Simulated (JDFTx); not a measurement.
**Run report: Ag, geometry relaxation**

System: Ag (1 atom in the cell).
Method: Kohn-Sham DFT of a periodic cell, PBE, PseudoDojo-SR-PBE-0.5-standard, no spin polarisation (JDFTx 1.7.0 (patched build)).

The structure derives from an entry of the Crystallography Open Database. It belongs to a series of runs on one base structure; here: relaxed cell strained by -0.01 in Voigt component 1.

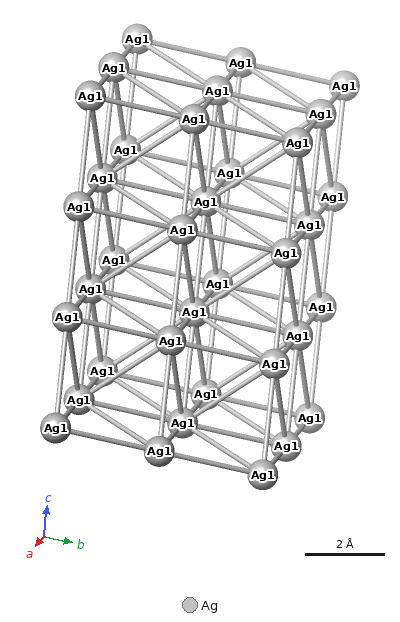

The input geometry (ball-and-stick view of the reduced cell, repeated 2 × 2 × 3, seen slightly off an axis; atoms are numbered from 1 in the order of the input).

### Summary

```csv
quantity,value
outcome,converged
space group (tolerance 0.01 Å),I4/mmm (139)
electrons treated,19
free energy,−4011.2217 eV
Fermi energy,17.030 eV
gap on the k-point mesh,none (metallic)
pressure,1.15 GPa
final volume,17.56 Å³
largest force (length of the vector),under 0.001 eV/Å
hardware,"1 thread of AMD EPYC (Zen 4), 16 GiB of memory available, shared host"
wall time,34 s
peak memory,0.14 GiB
```

### The input
```
lattice \
    0.0000000000     3.8723751025     3.8723751025 \
    3.9114900025     0.0000000000     3.9114900025 \
    3.9114900025     3.9114900025     0.0000000000
coords-type Lattice
ion Ag     0.0000000000     0.0000000000     0.0000000000 1

ion-species pseudo/Ag.upf
elec-cutoff 41
elec-ex-corr gga-PBE
kpoint-folding 11 11 11
elec-smearing Fermi 0.0018374661
elec-n-bands 15
electronic-SCF nIterations 100 energyDiffThreshold 1e-10
electronic-minimize nIterations 30 energyDiffThreshold 1e-7
forces-output-coords Cartesian
ionic-minimize nIterations 20 energyDiffThreshold 1e-8 knormThreshold 2e-5

dump-name run.$VAR
dump End Ecomponents EigStats BandEigs Kpoints Forces Stress ElecDensity Dtot KEdensity
```

Command:
```bash
jdftx -c 1 -i Ag.in -o Ag.out
```

### Log
```
*************** JDFTx 1.7.0 (patched build) ***************

Input parsed successfully to the following command list (including defaults):
[... the input with its defaults ...]

---------- Setting up symmetries ----------

Non-trivial transmission matrix:
[   1   0   0  ]
[  -1   1   0  ]
[   0   0   1  ]
with reduced lattice vectors:
[     -3.872375      3.872375      3.872375  ]
[      3.911490      0.000000      3.911490  ]
[      0.000000      3.911490      0.000000  ]

Found 16 point-group symmetries of the bravais lattice
Found 16 space-group symmetries with basis
Applied RMS atom displacement 0 bohrs to make symmetries exact.

---------- Initializing the Grid ----------
R =
[            0      3.87238      3.87238  ]
[      3.91149            0      3.91149  ]
[      3.91149      3.91149            0  ]
unit cell volume = 118.493
G =
[  -0.811283    0.80317    0.80317  ]
[   0.811283   -0.80317    0.80317  ]
[   0.811283    0.80317   -0.80317  ]
Minimum fftbox size, Smin = [  32  32  32  ]
Chosen fftbox size, S = [  32  32  32  ]

---------- Exchange Correlation functional ----------
Initalized PBE GGA exchange.
Initalized PBE GGA correlation.

---------- Setting up pseudopotentials ----------
Width of ionic core gaussian charges (only for fluid interactions / plotting) set to 0

Reading pseudopotential file 'pseudo/Ag.upf':
  'Ag' pseudopotential, 'PBE' functional
  Generated using ONCVPSP code by D. R. Hamann
  19 valence electrons, 4 orbitals, 6 projectors, 1001 radial grid points, with lMax = 2
    4S    l: 0   occupation:  2.0   eigenvalue: -3.493089
    4P    l: 1   occupation:  6.0   eigenvalue: -2.152308
    4D    l: 2   occupation: 10.0   eigenvalue: -0.273545
    5S    l: 0   occupation:  1.0   eigenvalue: -0.161880
  Core radius for overlap checks: 1.53 bohrs.

Initialized 1 species with 1 total atoms.

Folded 1 k-points by 11x11x11 to 1331 k-points.

---------- Setting up k-points, bands, fillings ----------
Reduced to 126 k-points under symmetry.
Computing the number of bands and number of electrons
Calculating initial fillings.
nElectrons:  19.000000   nBands: 15   nStates: 126

----- Setting up reduced wavefunction bases (one per k-point) -----
average nbasis = 1485.817 , ideal nbasis = 1485.804

---------- Setting up ewald sum ----------
Optimum gaussian width for ewald sums = 1.987414 bohr.
Real space sum over 2197 unit cells with max indices [  6  6  6  ]
Reciprocal space sum over 2197 terms with max indices [  6  6  6  ]

---------- Allocating electronic variables ----------
Initializing wave functions:  linear combination of atomic orbitals
Note: number of bands (15) exceeds available atomic orbitals (10)
Ag pseudo-atom occupations:   s ( 2 1 )  p ( 6 )  d ( 10 )
	FillingsUpdate:  mu: +0.620414426  nElectrons: 19.000000
LCAOMinimize: Iter:   0  F: -147.3898050428244346  |grad|_K:  1.208e-03  alpha:  1.000e+00
	FillingsUpdate:  mu: +0.636030110  nElectrons: 19.000000
LCAOMinimize: Iter:   1  F: -147.3991385545988635  |grad|_K:  6.680e-05  alpha:  5.060e-01  linmin:  3.324e-01  cgtest: -1.056e+00
LCAOMinimize: 	Bad step direction: g.d > 0.
[... 8 lines of inner loops ...]
LCAOMinimize: Encountered beta<0, resetting CG.
	FillingsUpdate:  mu: +0.635122777  nElectrons: 19.000000
LCAOMinimize: Iter:   5  F: -147.3991704309703437  |grad|_K:  2.968e-08  alpha:  5.139e-01  linmin: -1.288e-03  cgtest:  5.198e-03
LCAOMinimize: Converged (|Delta F|<1.000000e-06 for 2 iters).

-------- Electronic minimization -----------
Will mix electronic density at each iteration.
	FillingsUpdate:  mu: +0.635122777  nElectrons: 19.000000
	FillingsUpdate:  mu: +0.625209255  nElectrons: 19.000000
SCF: Cycle:  0   F: -147.409295572859520   dF: -1.013e-02   |Residual|: 2.559e-02   |deigs|: 2.881e-01
	FillingsUpdate:  mu: +0.626277431  nElectrons: 19.000000
SCF: Cycle:  1   F: -147.409675152217972   dF: -3.796e-04   |Residual|: 6.356e-03   |deigs|: 7.245e-03
	FillingsUpdate:  mu: +0.626046644  nElectrons: 19.000000
SCF: Cycle:  2   F: -147.409678601149722   dF: -3.449e-06   |Residual|: 2.618e-03   |deigs|: 6.183e-04
	FillingsUpdate:  mu: +0.625861007  nElectrons: 19.000000
SCF: Cycle:  3   F: -147.409679351696724   dF: -7.505e-07   |Residual|: 5.008e-04   |deigs|: 3.630e-04
	FillingsUpdate:  mu: +0.625844881  nElectrons: 19.000000
SCF: Cycle:  4   F: -147.409679386795034   dF: -3.510e-08   |Residual|: 2.094e-04   |deigs|: 1.206e-04
	FillingsUpdate:  mu: +0.625837998  nElectrons: 19.000000
SCF: Cycle:  5   F: -147.409679413165378   dF: -2.637e-08   |Residual|: 1.717e-05   |deigs|: 1.062e-04
	FillingsUpdate:  mu: +0.625839021  nElectrons: 19.000000
SCF: Cycle:  6   F: -147.409679414856868   dF: -1.691e-09   |Residual|: 1.785e-05   |deigs|: 7.715e-05
	FillingsUpdate:  mu: +0.625839475  nElectrons: 19.000000
SCF: Cycle:  7   F: -147.409679415707245   dF: -8.504e-10   |Residual|: 6.504e-06   |deigs|: 2.667e-04
	FillingsUpdate:  mu: +0.625839486  nElectrons: 19.000000
SCF: Cycle:  8   F: -147.409679415776594   dF: -6.935e-11   |Residual|: 9.010e-06   |deigs|: 9.054e-05
	FillingsUpdate:  mu: +0.625839490  nElectrons: 19.000000
SCF: Cycle:  9   F: -147.409679415822694   dF: -4.610e-11   |Residual|: 3.513e-06   |deigs|: 1.058e-04
SCF: Converged (|Delta E|<1.000000e-10 for 2 iters).

Setting wave functions to eigenvectors of Hamiltonian

# Stress tensor in Cartesian coordinates [Eh/a0^3]:
[ -3.99813e-05            0            0  ]
[            0 -3.84875e-05            0  ]
[            0            0 -3.84875e-05  ]

# Ionic positions in lattice coordinates:
ion Ag   0.000000000000000   0.000000000000000   0.000000000000000 1

# Forces in Cartesian coordinates:
force Ag  -0.000000000000000  -0.000000000000000   0.000000000000000 1

# Energy components:
   Eewald =     -106.1415834451213271
       EH =       36.1331289731386320
     Eloc =     -112.9330020162482242
      Enl =       -1.8796974885823403
      Exc =      -23.1596107722680031
 Exc_core =        7.6093639647109637
       KE =       52.9618392934878770
-------------------------------------
     Etot =     -147.4095614908824246
       TS =        0.0001179249402829
-------------------------------------
        F =     -147.4096794158226942

IonicMinimize: Iter:   0  F: -147.409679415822694  |grad|_K:  0.000e+00
IonicMinimize: Converged (|grad|_K<2.000000e-05).

#--- Lowdin population analysis ---
# oxidation-state Ag +0.125

Dumping 'run.eigStats' ...
	eMin: -2.762003 at state 0 ( [ +0.000000 +0.000000 +0.000000 ] spin 0 )
	HOMO: +0.625675 at state 41 ( [ +0.090909 +0.000000 -0.454545 ] spin 0 )
	mu  : +0.625839
	LUMO: +0.626366 at state 109 ( [ +0.363636 +0.000000 +0.454545 ] spin 0 )
	eMax: +1.551358 at state 28 ( [ +0.000000 +0.272727 -0.363636 ] spin 0 )
	HOMO-LUMO gap: +0.000691
	Optical gap  : +0.115333 at state 109 ( [ +0.363636 +0.000000 +0.454545 ] spin 0 )
Done!
```
